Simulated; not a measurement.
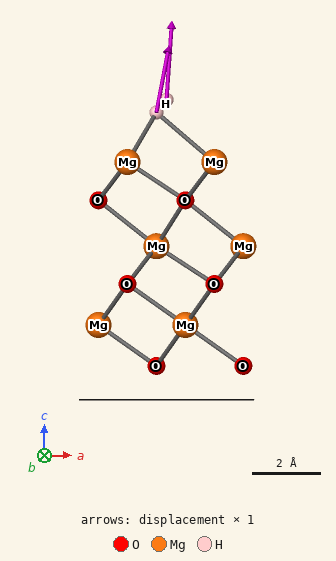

This is a constrained relaxation of a slab of composition Mg6HO6 (cut from the Fm-3m phase). The starting structure is drawn; purple arrows show the displacements, at their true length.

A ball-and-stick model of the cell of the calculation, outlined in the plane, without the vacuum (origin shifted), seen along the b axis.

Case: 1 H2 a cell, tilted, over a hollow Mg-Mg-Mg site. The slab is the (1 1 1) face of MgO with H2 on it. 12 atoms are held fixed.

The calculation used an electronic-structure code, DFT PBE+D3(BJ), scalar-relativistic, plane waves, PAW. Set-up: plane-wave cutoff 420 eV; k-point mesh 3 × 3 × 1; occupations gaussian; smearing width 0.05 eV; no spin polarisation; dipole correction; atoms relaxed in a fixed cell; force threshold 0.04 eV/Å; at most 100 steps.

Which element moves most?

Answer. Hydrogen: up to 2.37 Å, against 0.01 Å for magnesium.

What happened in the run?

Answer. After 20 accepted moves (24 points after the start) the energy has fallen by 0.671 eV per cell of the calculation. The largest force component left free by the constraints goes from 1.4 to 0.0098 eV/Å. The line search rejected the trial step at point 16 of the run, counted from 0. 3 steps only repeated the SCF at the same geometry. The forces were under the threshold at step 14 (counted from 0), but the run went on from there. The atom that moves furthest is an H atom (2.37 Å at 8° to the normal (+c side)). By element the largest moves are H 2.37 Å, Mg 0.01 Å. O stays in place. The lattice vectors keep their values. Some distances before and after: H–Mg 2.261 → 4.279 Å, H–Mg 2.261 → 3.782 Å. Cost: 8.6 min on 4 threads of Arm Neoverse V1 (shared host), peak memory 2 GiB.

Limits of the set-up: the periodic images lie only 6.0 Å apart, so the values are limited by the cell's size.
